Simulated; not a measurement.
SnO2

```yaml
crystal:
  lattice:
    - [10.75066, 0.00000, 0.00000]
    - [0.00000, 10.75066, 0.00000]
    - [0.00000, 0.00000, 3.24074]
  atoms:
    - { symbol: Sn, position: [0.83278, 0.35086, 0.00000] }
    - { symbol: Sn, position: [0.33278, 0.85086, 0.50000] }
    - { symbol: Sn, position: [0.14914, 0.33278, 0.50000] }
    - { symbol: Sn, position: [0.64914, 0.83278, 0.00000] }
    - { symbol: Sn, position: [0.35086, 0.16722, 0.00000] }
    - { symbol: Sn, position: [0.85086, 0.66722, 0.50000] }
    - { symbol: Sn, position: [0.16722, 0.64914, 0.00000] }
    - { symbol: Sn, position: [0.66722, 0.14914, 0.50000] }
    - { symbol: O, position: [0.15554, 0.20717, 0.00000] }
    - { symbol: O, position: [0.65554, 0.70717, 0.50000] }
    - { symbol: O, position: [0.20717, 0.84446, 0.00000] }
    - { symbol: O, position: [0.70717, 0.34446, 0.50000] }
    - { symbol: O, position: [0.34446, 0.29283, 0.50000] }
    - { symbol: O, position: [0.84446, 0.79283, 0.00000] }
    - { symbol: O, position: [0.79283, 0.15554, 0.00000] }
    - { symbol: O, position: [0.29283, 0.65554, 0.50000] }
    - { symbol: O, position: [0.54238, 0.15930, 0.00000] }
    - { symbol: O, position: [0.04238, 0.65930, 0.50000] }
    - { symbol: O, position: [0.34070, 0.04238, 0.50000] }
    - { symbol: O, position: [0.84070, 0.54238, 0.00000] }
    - { symbol: O, position: [0.15930, 0.45762, 0.00000] }
    - { symbol: O, position: [0.65930, 0.95762, 0.50000] }
    - { symbol: O, position: [0.45762, 0.84070, 0.00000] }
    - { symbol: O, position: [0.95762, 0.34070, 0.50000] }
```

Space group I4/m; a cell that goes back to a database of computed crystals (as listed there, or changed since), not necessarily the ambient phase.

Level of theory: Kohn-Sham DFT of a periodic cell, BLYP with D3(BJ), built-in PAW.

In a PAW calculation such maps are meaningful between the atoms, not at the nuclei.

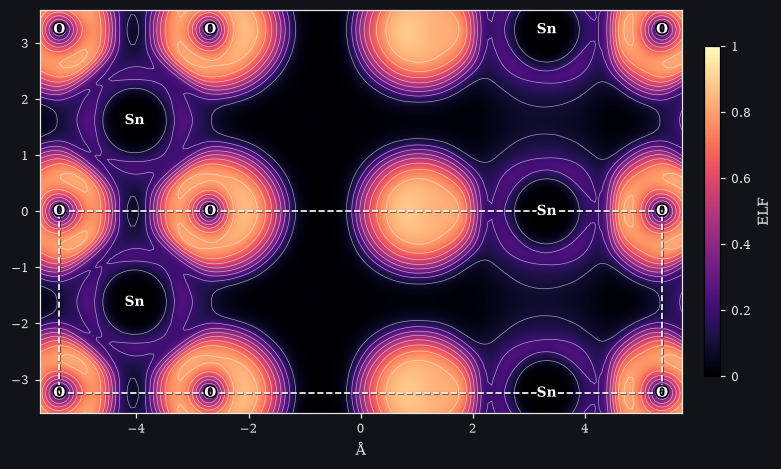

Figure 1. ELF on the (100) plane of the conventional cell.

### Read the bonding off the picture.

- The plane passes through Sn and O nuclei.
- Atoms just off the plane (O, 0.5 Å away) can leave unmarked features too.
- Sn–O (2.06 Å): the ELF peaks at about 0.80 in the valence shell of O, 0.6 Å from its nucleus, and is about 0.25 at the midpoint: no localised pair shows between them.
- Sn–O (2.11 Å): the ELF peaks at about 0.80 in the valence shell of O, 0.6 Å from its nucleus, and is about 0.25 at the midpoint (no shared electron pair shows on this line).
- The ELF also peaks beside O, away from the bonds: lone-pair regions.

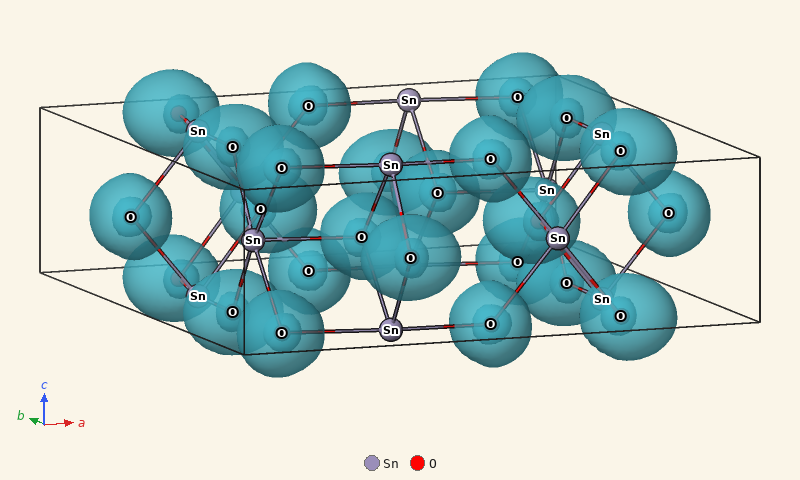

Figure 2. Isosurface of the ELF at 0.7 (cyan), seen slightly off an axis. Only the valence region is drawn (cores and ρ < 0.01 e/Å³ removed). Sticks mark near contacts.

### What do the ELF domains correspond to?

The ELF exceeds this value in 16 regions wrapped around O (the valence shell of each), counted in one cell of 24 atoms. Any copies at cell faces, edges or corners count once.

### Does the calculation make it a metal, or give it a gap?

It is gapped, with a Kohn–Sham gap of 1.7 eV on the k-point mesh, an upper bound to the gap of this method.

The BLYP+D3(BJ) cell relaxation behind this (12 atoms in its input) took 1.9 min (wall time) on 4 threads of Arm Neoverse V2, with a peak memory of 1.2 GiB. Launch command: `dft run input.yaml --threads 4 --pin off --max-ram 11264MiB --backend cpu --events-out ev --progress --plain --runs-dir out`. The host was shared, and the program was a development build.
